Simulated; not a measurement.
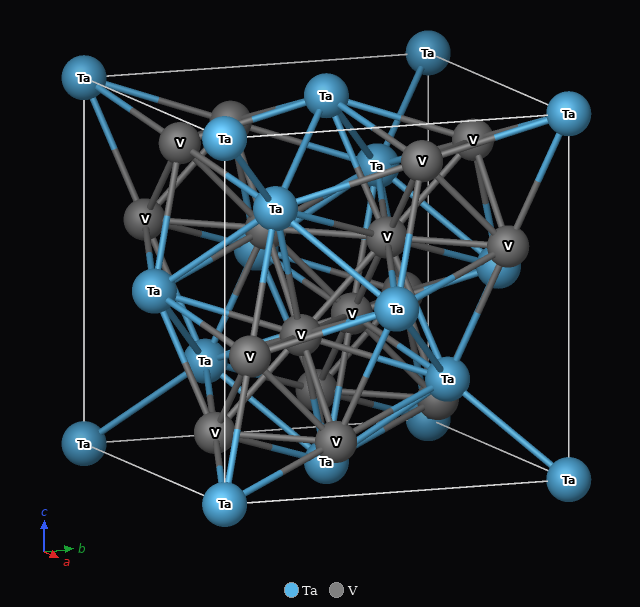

Drawn in the ball-and-stick manner and seen slightly off an axis. The wireframe shows the conventional unit cell. Cell: a = 7.13 Å, b = 7.13 Å, c = 7.13 Å, α = 90.00°, β = 90.00°, γ = 90.00°.

Origin of the cell: a structure as deposited in the Crystallography Open Database. Earlier steps of the study may have refined or changed the cell and positions. The program was used for an electronic-structure calculation on it.

Q: Notes on the structure:

A: The stoichiometry is TaV2. Space group Fd-3m (No. 227), lattice face-centred cubic. In terms of structure types, this is cubic Laves phase (C15, MgCu₂ type). The cell holds 24 atoms (8 Ta, 16 V), Z = 8. Ta is linked to twelve V and four Ta (about 3.0 Å to V, 3.1 Å to Ta). The neighbours of V are six Ta and six V (about 3.0 Å to Ta, 2.5 Å to V). The bonds build a three-dimensional framework.

Theory: DFT PBEsol, scalar-relativistic, plane waves, PAW. Numerical settings: an energy cutoff of 420 eV, k-points about 0.19 Å⁻¹ apart, Gaussian smearing of 0.1 eV, no spin polarisation.

Q: Metal or not?

A: No gap: in this calculation bands cross the Fermi level.

Q: State the Bader charges by element.

A: Ta +0.13 e; V -0.06 e.

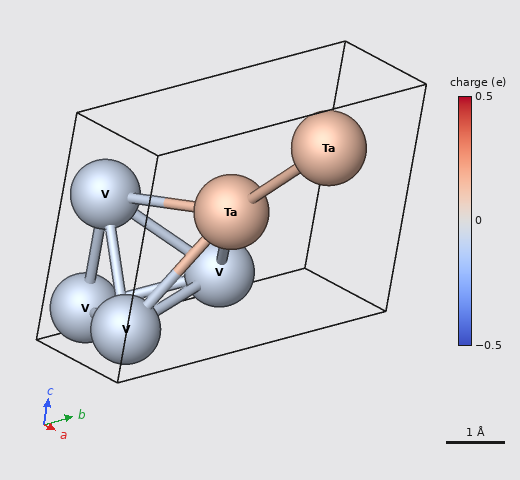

The atoms coloured by those charges. The run's cell of 6 atoms is drawn, so axes and origin can differ from the first picture.

Q: Is the structure in equilibrium?

A: No. All forces vanish to within 0.01 eV/Å. The pressure is -6.9 GPa, so the cell would contract.

The PBEsol single point behind this (6 atoms in its input) took 53 s on one thread (processor not recorded). The program was a development build.
